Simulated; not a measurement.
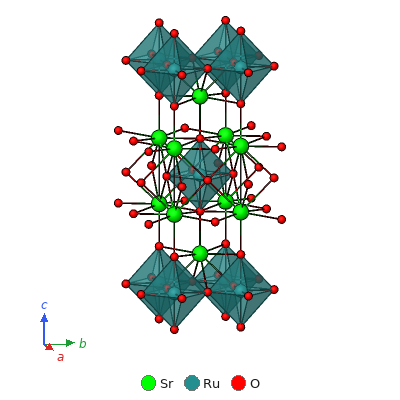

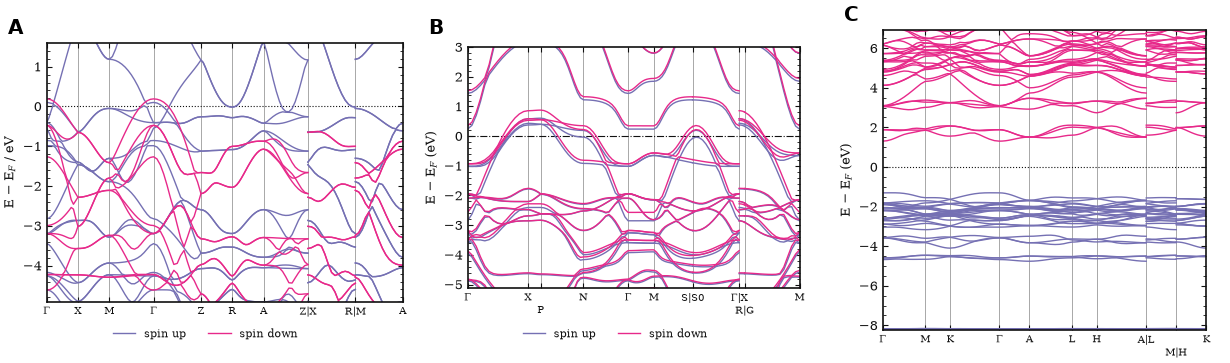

The first picture shows a structure, the second three computed band structures of different materials (energies from the Fermi level, put mid-gap where there is a gap). The structure was calculated with DFT PBE, scalar-relativistic, plane waves, PAW, spin-polarised.

Which plot belongs to the structure shown?

Answer. B. The structure is Sr2RuO4, space group I4/mmm, 7 atoms in the cell, and the calculation gives a metal. The others: A is MnO2, space group P4_2/mnm, 6 atoms in the cell (PBE+U, metal); C is Cs3Bi2Br9, space group P-3m1, 14 atoms in the cell (PBE, gap 2.6 eV).

Timing: 3 timed runs behind this (inputs of 6 to 14 atoms) took 73 s to 5 min of wall time each, on 2 to 4 threads of Arm Neoverse V1. The hosts were shared with other jobs. The program was a development build.
